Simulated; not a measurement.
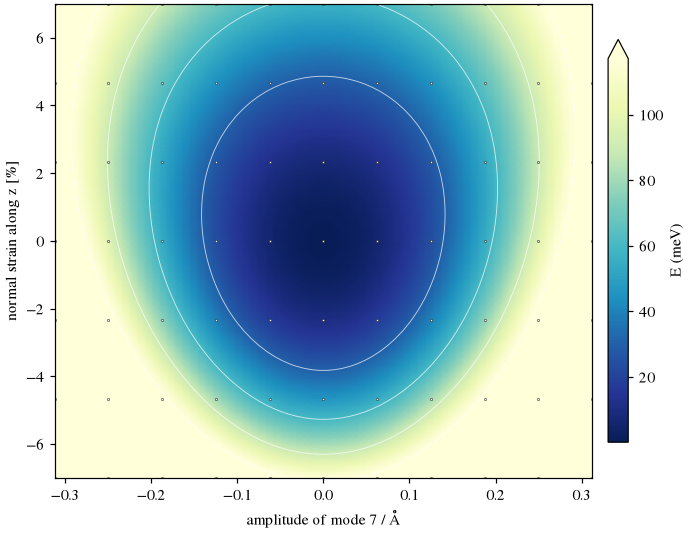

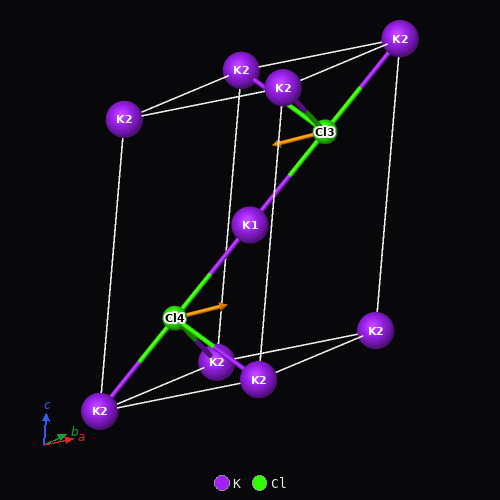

Energy landscape of KCl (Fm-3m, No. 225; 4 atoms in the cell). 
- The energy is mapped over a normal mode and a strain (zone-centre modes of the 4-atom cell of this scan, which folds in the wave vector (0, 0, 1/2) of the primitive cell) (x, y and z along the cube axes).
- Coordinates scanned: (1) amplitude of mode 7 (109 cm⁻¹), largest displacement in the unstrained cell; (2) normal strain along z.
- Nothing is relaxed (the pattern is fixed in fractional coordinates).
- The grid has 11 × 7 points; 42 points were computed and 35 follow by symmetry.
- Points are written as (first, second).
- Energies are in meV per cell, from the lowest grid point.
- Method: DFT PBEsol, scalar-relativistic, plane waves, PAW. Settings: cutoff 420 eV, k-mesh 6×6×6, gaussian smearing 0.05 eV, no spin polarisation.

Drawn: a smooth colour map with a few white contour lines, dots at the grid points, one colour for all values above the top of the scale. Between grid points the surface is interpolated. The second picture is the structure at the lowest point

> Where are the wells?

The lowest grid point is at (0.000 Å, 0.00 %). It is the only kind of minimum in the scanned range. The highest grid point, (−0.312 Å, −7.00 %), lies 387 meV above the lowest. The gap on the k-mesh is 5.1 eV at the lowest point and runs from 4.8 to 5.2 eV over the map.

Each point was launched as `dft run input.yaml --threads 1 --pin off --max-ram 2048MiB --backend cpu --events-out ev --progress --plain --runs-dir out`. Time for the 42 points that were run: 4.5 min on 1 thread of Intel(R) Xeon(R) 6975P-C (Granite Rapids), with other jobs on the host.
